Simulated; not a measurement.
System: ZrS.

```
Zr S
1.0
     3.58084    0.00000    0.00000
     0.00000    3.58084    0.00000
     0.00000    0.00000    6.36481
Zr S
2 2
Cartesian
  0.0000 1.7904 1.2093
  1.7904 0.0000 5.1555
  0.0000 1.7904 4.3917
  1.7904 0.0000 1.9731
```

Space group P4/nmm; not relaxed (largest force 0.5 eV/Å); computed pressure about −9 GPa in this cell.

Method: DFT, PAW plane waves, PBE.

> What will maps of the electron localisation function show?

Zr–S (2.64 Å): the ELF peaks at about 0.85 in the valence shell of S, 0.8 Å from its nucleus, and is about 0.30 at the midpoint.
The ELF has a maximum of about 0.75 in the space between the atoms, 2.2 Å from four Zr atoms, on no atom or two-centre bond.

> Which way does charge flow, and how much by Bader's partition?

Electrons move from Zr towards S. Bader charges: Zr +1.31 and S −1.31 e.

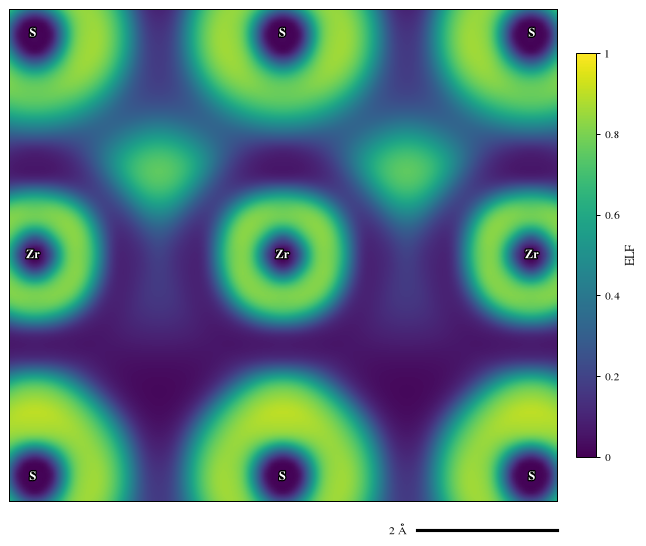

Computed electron localisation function on the (010) plane of the conventional cell. 

In a PAW calculation such maps are meaningful between the atoms, not at the nuclei.

Time and hardware: the run behind this (4 atoms in its input) took 60 s on one thread (processor not recorded). The program was a development build.
